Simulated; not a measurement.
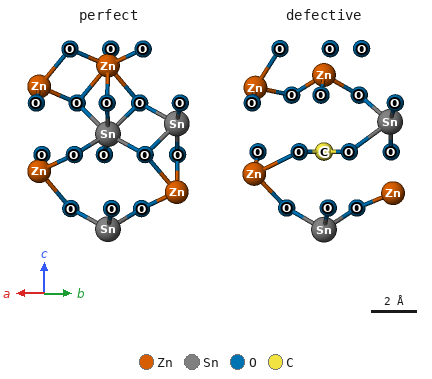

Left: perfect ZnSnO₃. Right: the same region with one point defect, after relaxing the atoms in a supercell of 40 sites. The picture is a ball-and-stick view of the atoms within 4.6 Å of one point, in a slice 4.2 Å thick across the line of sight, seen along [110].

These are results of DFT PBE, scalar-relativistic, plane waves, PAW, not measurements. Set-up: plane-wave cutoff 420 eV; k-point mesh 2 × 2 × 2; occupations gaussian; smearing width 0.01 eV; mesh shifted by (0.5, 0.5, 0.5); collinear spin. The cell is small and the k-mesh coarse, so the numbers are rough. A uniform background neutralises the charged cell. The axes drawn are those of the host's conventional cell.

What kind of defect was made?

Answer. A tin atom is replaced by carbon.

The charge state of the cell is −1.

How does the lattice respond?

Answer. In the host the Sn atom has 6 O at 2.07 to 2.14 Å; the C atom ends with 3 O at 1.30 Å. Of the host's atoms, an oxygen atom moves furthest from its site, by 0.57 Å.

Wall-clock times with 40 atoms in the input, where recorded: PBE single point, 3.1 s on 4 threads of Intel Xeon Platinum 8488C (Sapphire Rapids); PBE relaxation, 71 s on 4 threads of Intel Xeon 6975P-C (Granite Rapids). Each time covers all that its run computed. The machines were shared, so the times are rough. The program was a development build.
